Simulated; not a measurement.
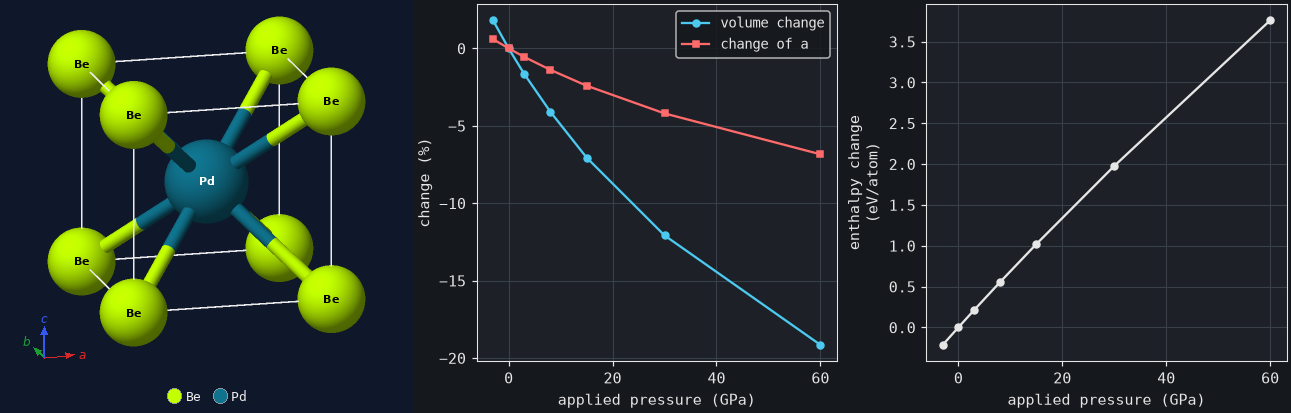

The picture above shows the volume change, change of a and enthalpy change against applied pressure for BePd, space group Pm-3m (No. 221). The conventional cell is drawn beside the plot.

Cell as given: a = 2.829 Å, b = 2.829 Å, c = 2.829 Å, α = 90.00°, β = 90.00°, γ = 90.00°; 2 atoms.

Computed with an electronic-structure code: volume, enthalpy and cell of a crystal along a series of hydrostatic pressures at zero temperature, keeping its symmetry; changes are against the given cell; the k mesh follows the cell and the gap; plane waves with PAW datasets, Γ-centred k mesh; energies extrapolated to zero smearing. Level: PBE, no spin polarisation.

wave cutoff 420 eV; occupations Gaussian; k mesh at zero pressure 14×14×14; smearing width at zero pressure 0.1 eV.

The change of b equals the change of a; the change of c equals the change of a.

> How does the volume change vary with applied pressure?

It falls from 1.81 % at applied pressure −3 GPa to −19.15 % at 60 GPa.

> How does the change of a vary with applied pressure?

It falls from 0.60 % at applied pressure −3 GPa to −6.84 % at 60 GPa.

> What does the enthalpy change do across the range?

It rises from −0.21 eV/atom at applied pressure −3 GPa to 3.76 eV/atom at 60 GPa.

> Is there a gap?

No, the levels on the k mesh show a metal at every point.

Note: far from the equilibrium volume.

Cost: 7 timed runs behind this (inputs of 2 atoms) took 5.2 to 9.3 s of wall time each (median 7.2 s), on one thread of Arm Neoverse V1 (where recorded). For example: PBE cell relaxation, 9.3 s. Launch command of the longest: `dft run input.yaml --threads 1 --pin off --max-ram 2560MiB --backend cpu --events-out ev --progress --plain --runs-dir out`. Some hosts were shared with other jobs. The program was a development build.
